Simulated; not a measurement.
Given this structure:

```yaml
crystal:
  lattice:
    - [3.25620, 0.00000, 0.00000]
    - [-1.62810, 2.81995, 0.00000]
    - [0.00000, 0.00000, 4.75984]
  atoms:
    - { symbol: Ta, position: [0.66667, 0.33333, 0.74491] }
    - { symbol: Ta, position: [0.33333, 0.66667, 0.25509] }
    - { symbol: N, position: [0.00000, 0.00000, 0.00000] }
```

### Give a crystallographic description of this input.

This is Ta2N. It takes space group P-3m1 (No. 164) on a primitive hexagonal lattice. In the cell are 2 Ta, 1 N, which makes 1 formula unit. The numbers of neighbours within bonding distance are Ta 9 and N 6. Some metal-metal contacts may not be counted.

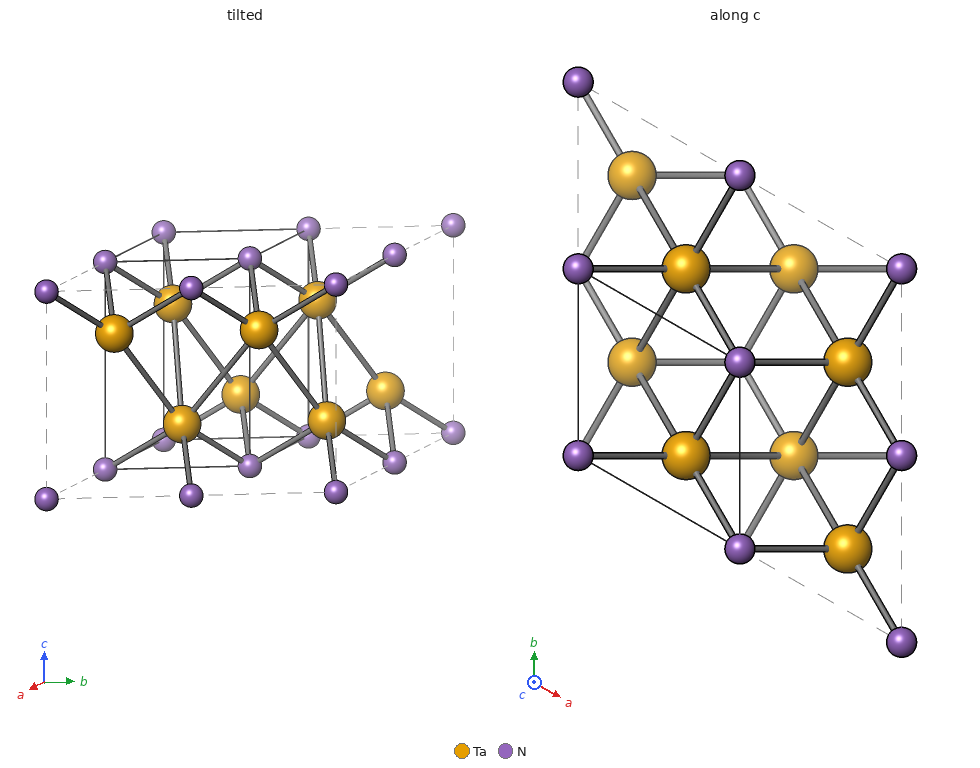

We look at a ball-and-stick model of the crystal slightly off an axis and along the c axis. The structure is repeated 2×2×1 times; solid lines mark one conventional unit cell. Colours: tantalum orange, nitrogen purple.

Provenance: a structure listed in the Materials Project. The cell was then strained or its atoms displaced on purpose. The program was used for an electronic-structure calculation on it.

At this level of theory the run's own cell isn't at rest (stretched, at -17 GPa and forces up to 0.8 eV/Å), so its distances can differ from those at equilibrium, the more so the softer the solid.

Timing: a run of the PBE single point behind this (3 atoms in its input) took 2.1 s (wall time) on 2 threads of AMD EPYC 9R45 (Zen 5), with a peak memory of 0.53 GiB. Launch command: `dft run input.yaml --threads 2 --pin off --max-ram 5120MiB --backend cpu --events-out ev --progress --plain --runs-dir out`. The host was shared, and the program was a development build.
